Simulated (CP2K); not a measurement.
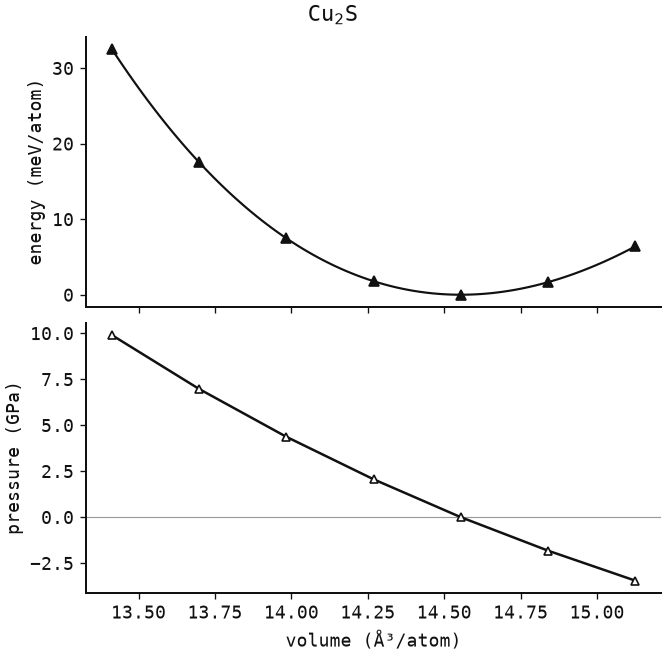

The picture above shows the energy and pressure against volume for Cu₂S, space group Fm-3m (No. 225).

Structure:
```cif
data_structure
_symmetry_space_group_name_H-M 'P 1'
_symmetry_Int_Tables_number 1
_cell_length_a 3.9265
_cell_length_b 3.9265
_cell_length_c 3.9265
_cell_angle_alpha 60.000
_cell_angle_beta 60.000
_cell_angle_gamma 60.000
_cell_volume 42.81
loop_
_atom_site_label
_atom_site_type_symbol
_atom_site_fract_x
_atom_site_fract_y
_atom_site_fract_z
_atom_site_occupancy
Cu1 Cu 0.25000 0.25000 0.25000 1
Cu2 Cu 0.75000 0.75000 0.75000 1
S1 S 0.00000 0.00000 0.00000 1
```

Method: DFT in Gaussian orbitals with a plane-wave density, no spin polarisation; energies at scaled volumes of the given cell, shape and fractions fixed, counted from the fit's minimum, third-order Birch-Murnaghan fit (CP2K 2026.2). Level: PBE.

| setting | value |
| --- | --- |
| k mesh | 8×8×8 |
| occupations | Fermi–Dirac |
| smearing width | 0.05 eV |
| potentials | GTH PBE with UZH TZVP basis |
| density cutoff | 6123 eV |
| program settings | ngrids 4, basis sets Cu TZVP-MOLOPT-PBE-GTH-q11, basis sets S TZVP-MOLOPT-PBE-GTH-q6, cutoff ry 450 Ry, rel cutoff ry 60 Ry |

Q: What equilibrium volume and bulk modulus follow from the curve?

A: A third-order Birch–Murnaghan fit gives V0 = 14.55 Å³/atom, B0 = 98.8 GPa and B′ = 5.0.

Q: What does the pressure do across the range?

A: It falls from 9.89 GPa at volume 13.41 Å³/atom to −3.46 GPa at 15.13 Å³/atom, and changes sign near 14.55 Å³/atom.

The PBE equation of state behind this (3 atoms in its input) needed 12 min on one thread of Intel Xeon 6975P-C (Granite Rapids). The host was shared, so the time is rough.
